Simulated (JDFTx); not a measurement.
**Energy of TlBr along an even scaling of the cell**

System: TlBr (2 atoms in the cell).
Method: Kohn-Sham DFT of a periodic cell, LDA, PseudoDojo-SR-LDA-0.4.1-standard, no spin polarisation (JDFTx 1.7.0 (patched build)).

The 7 runs differ only in the geometry, by an even scaling of the cell at fixed fractional positions. The structure derives from an entry of the Crystallography Open Database.

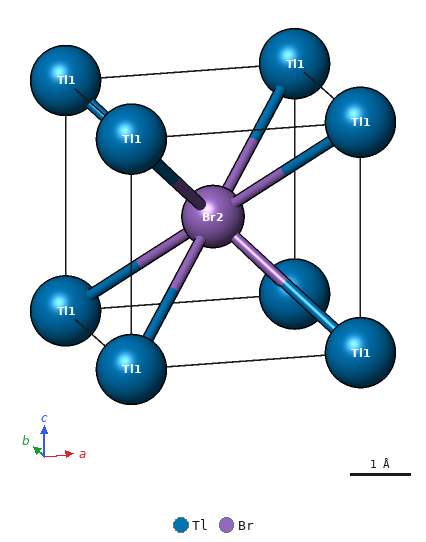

Figure 1. The structure of run 4 (ball-and-stick view of the cell of the calculation, seen slightly off an axis; atoms are numbered from 1 in the order of the input).

### Input of run 4
```
lattice \
    3.9800000000     0.0000000000     0.0000000000 \
    0.0000000000     3.9800000000     0.0000000000 \
    0.0000000000     0.0000000000     3.9800000000
latt-scale 1.889726124626 1.889726124626 1.889726124626
coords-type Lattice
ion Tl     0.0000000000     0.0000000000     0.0000000000 1
ion Br     0.5000000000     0.5000000000     0.5000000000 1

ion-species pseudo/Tl.upf
ion-species pseudo/Br.upf
elec-cutoff 31 248
elec-ex-corr lda-PW
kpoint-folding 7 7 7
elec-smearing Fermi 0.0018374661
elec-n-bands 16
electronic-SCF nIterations 100 energyDiffThreshold 1e-09
electronic-minimize nIterations 30 energyDiffThreshold 1e-7
forces-output-coords Cartesian

dump-name run.$VAR
dump End Ecomponents EigStats BandEigs Kpoints Forces Stress ElecDensity Dtot KEdensity
```

Command:
```bash
jdftx -c 1 -i TlBr.in -o TlBr.out
```

Run 3 differs from it as follows:
```diff
-    3.9800000000     0.0000000000     0.0000000000 \
-    0.0000000000     3.9800000000     0.0000000000 \
-    0.0000000000     0.0000000000     3.9800000000
+    3.9532877857     0.0000000000     0.0000000000 \
+    0.0000000000     3.9532877857     0.0000000000 \
+    0.0000000000     0.0000000000     3.9532877857
```

### Results, with one run withheld

| run | volume per atom (Å³) | free energy per atom, from the lowest run given (meV) | pressure (GPa) | gap on the mesh (eV) |
| --- | --- | --- | --- | --- |
| 1 | 29.631 | 0.00 | −1.43 | 2.06 |
| 2 | 30.262 | 6.61 | −1.95 | 2.09 |
| 3 | 30.892 | ? | ? | ? |
| 4 | 31.522 | 25.29 | −2.79 | 2.14 |
| 5 | 32.153 | 36.90 | −3.13 | 2.16 |
| 6 | 32.783 | 49.76 | −3.42 | 2.18 |
| 7 | 33.414 | 63.68 | −3.68 | 2.21 |

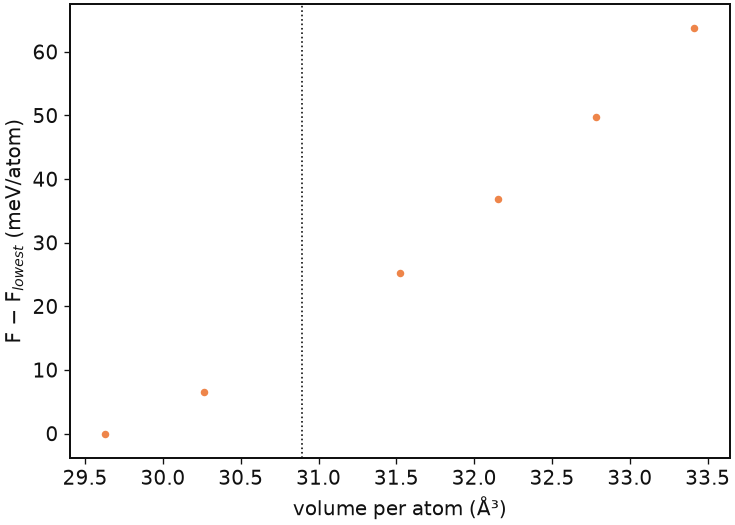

Figure 2. Free energy per atom of the runs given; the dotted line marks run 3.

Estimate the energy of run 3 from the others.

A cubic polynomial in V^(−2/3) (the Birch–Murnaghan form), fitted to the 6 runs given, misses them by at most 0.01 meV per atom. With x = V^(−2/3) − 0.10009 Å⁻², it reads F = 26.301 − 8301.8 x + 5.0238e+05 x² + 3.378e+06 x³ (meV per atom). At run 3 it gives 15.12 meV per atom, and the run itself gives 15.12. The slope of the fit gives a pressure −dF/dV of −2.39 GPa there, and the run prints −2.40 GPa. The fit has no minimum inside this range. The gap on the mesh goes, without turning, from 2.06 eV in run 1 to 2.21 eV in run 7; run 3 has 2.11 eV. These are gaps of this functional on this mesh, which can miss the band edges; they aren't the measured gap.

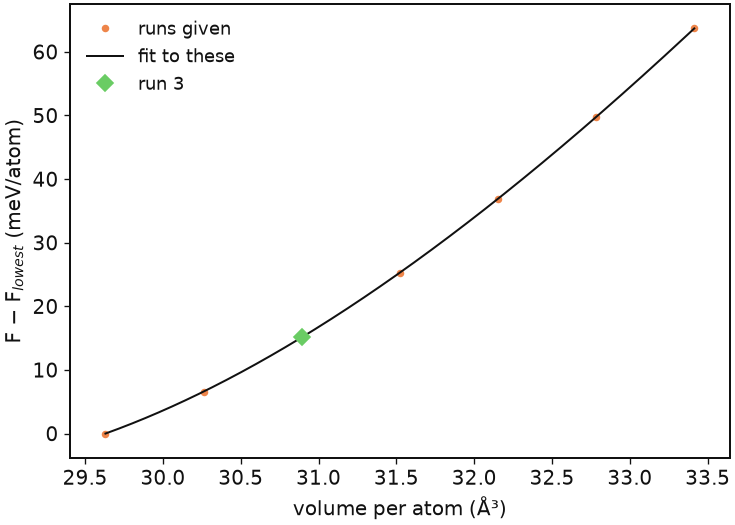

Figure 3. The fit and the withheld run.

### Some lines of the output (run 3)
```
[...]
unit cell volume = 416.938
     Etot =      -64.5491928879065142
        F =      -64.5491928879092143
	HOMO-LUMO gap: +0.077652
	Optical gap  : +0.077652 at state 3 ( [ +0.000000 +0.000000 +0.428571 ] spin 0 )
```

Notes: Spin–orbit coupling is left out, which matters for Tl.

Cost: 7 timed runs behind this (LDA equation of state; inputs of 2 atoms) took 19 to 22 s of wall time each (median 20 s), on one thread of Intel Xeon 6975P-C (Granite Rapids). The hosts were shared with other jobs.
